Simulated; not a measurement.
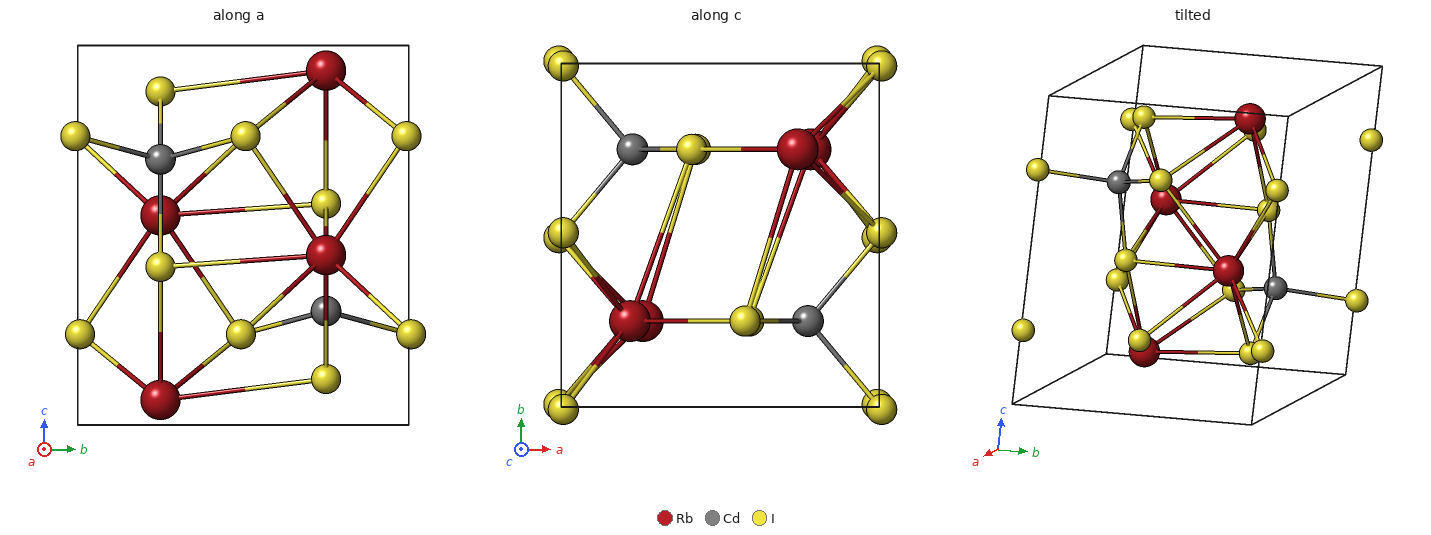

This ball-and-stick model is shown along the a axis, along the c axis and slightly off an axis. The edges of the conventional unit cell are marked.

Cell constants: a = 8.22 Å, b = 8.41 Å, c = 10.16 Å, α = 90.00°, β = 108.40°, γ = 90.00°.

> What is the formula unit?

Rb$_{2}$CdI$_{4}$. The cell holds 4 Rb, 2 Cd, 8 I, counting shared atoms by their share.

> What space-group symmetry does the structure have?

P2_1/m (No. 11).

> To which atoms is each Cd bonded?

Each Cd has four I in a distorted tetrahedral arrangement at about 2.8 Å.

> Describe the bonded network.

With all bonds counted the structure is a three-dimensional framework. Leaving out the bonds to Rb, what remains is separate CdI4 groups.

It goes back to a structure listed in the Materials Project. Earlier steps of the study may have refined or changed the cell and positions. The program was used for an electronic-structure calculation on it.

Cost: the run behind this (14 atoms in its input) took 1.7 min of wall time on one thread of Intel Xeon Platinum 8375C (Ice Lake), with a peak memory of 1.6 GiB. The host was shared, and the program was a development build.
